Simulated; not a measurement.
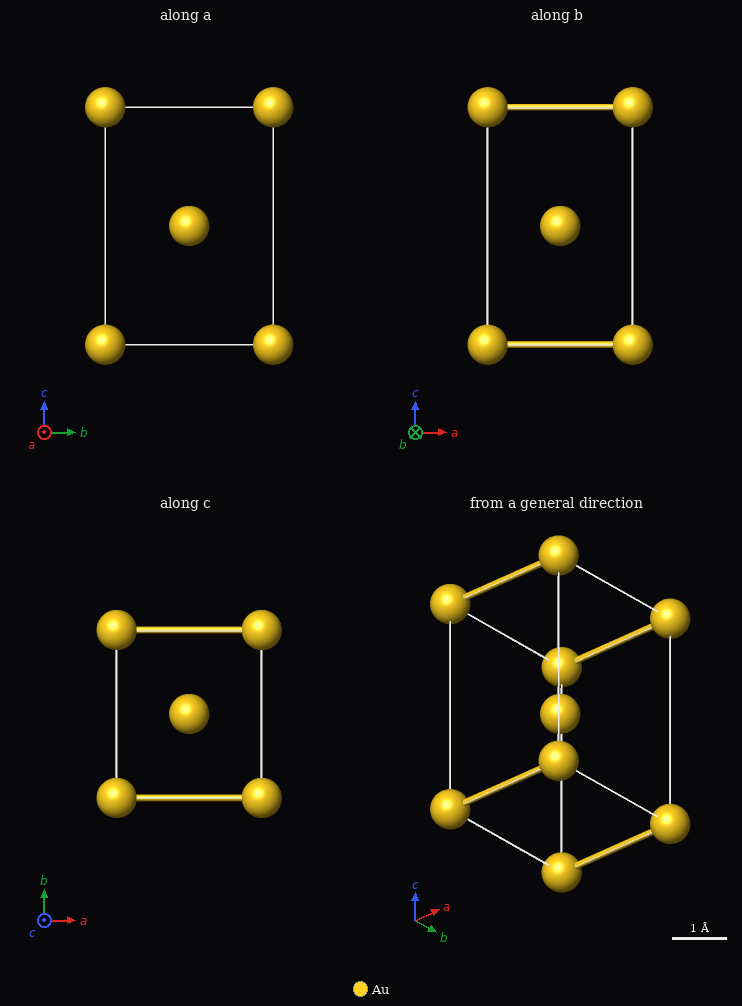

The figure gives a ball-and-stick picture of the atoms, viewed along the a axis, along the b axis, along the c axis and from a general direction. The lines enclose the conventional unit cell; boundary atoms appear with their images.

> How many atoms belong to the cell?

2 (gold), counting shared atoms by their share.

> Which Bravais lattice does it have?

Body-centred orthorhombic.

> Name the space group.

Immm (No. 71), with Au on 2a.

Starting structure: a structure based on an entry of the Materials Project. The cell was then strained or its atoms displaced on purpose. It was set up as input for a calculation with the program.

Time and hardware: the PBE cell relaxation behind this (3 atoms in its input) lasted 0.04 s of wall time on 8 threads of Intel Xeon at 2.7 GHz. The host was shared, so the time is rough. The program was a development build.
